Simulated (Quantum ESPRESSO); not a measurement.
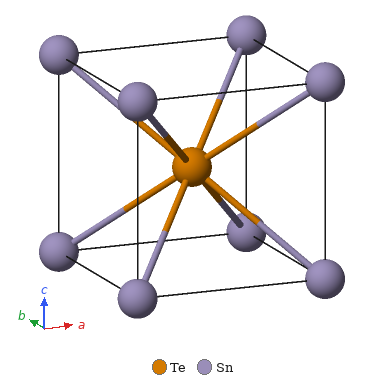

System: SnTe, space group Pm-3m (No. 221). The picture shows the conventional cell.

Starting cell:
```yaml
crystal:
  lattice:
    - [3.90470, 0.00000, 0.00000]
    - [0.00000, 3.90470, 0.00000]
    - [0.00000, 0.00000, 3.90470]
  atoms:
    - { symbol: Te, position: [0.50000, 0.50000, 0.50000] }
    - { symbol: Sn, position: [0.00000, 0.00000, 0.00000] }
```

How it was computed, with Quantum ESPRESSO 7.5: plane-wave DFT, no spin polarisation; energies at scaled volumes of the given cell, shape and fractions fixed, counted from the fit's minimum, third-order Birch-Murnaghan fit. Level: PBE.

- k mesh: 7×7×7
- occupations: Fermi–Dirac
- smearing width: 0.05 eV
- potentials: SSSP 1.3 efficiency PBE
- wave cutoff: 816.3 eV
- density cutoff: 6531 eV

Describe the result: the energy and pressure against volume. The volume takes the values 27.98, 28.58, 29.17, 29.77, 30.36, 30.96, 31.55 Å³/atom.

A third-order Birch–Murnaghan fit gives V0 = 28.81 Å³/atom, B0 = 39.8 GPa and B′ = 6.4. The energy is 3.21 meV/atom at volume 27.98 Å³/atom and 25.86 meV/atom at 31.55 Å³/atom; the lowest computed point is at volume 28.58 Å³/atom (0.24 meV/atom). The pressure falls from 1.29 GPa at volume 27.98 Å³/atom to −2.71 GPa at 31.55 Å³/atom, and changes sign near 28.82 Å³/atom.

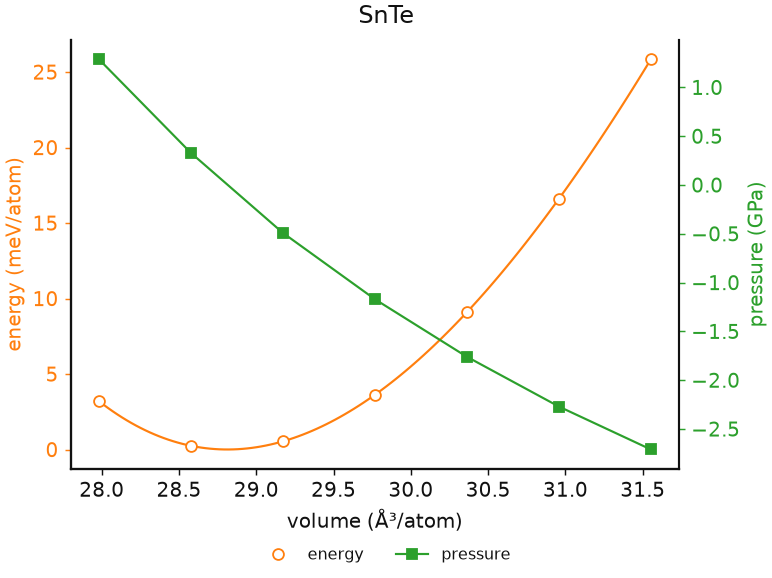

Time and hardware: a run of the PBE equation of state behind this (2 atoms in its input) took 3 min (wall time) on one thread of Arm Neoverse V1. Launch command: `OMP_NUM_THREADS=1 pw.x -in pw.in > pw.out`. The host was shared with other jobs.
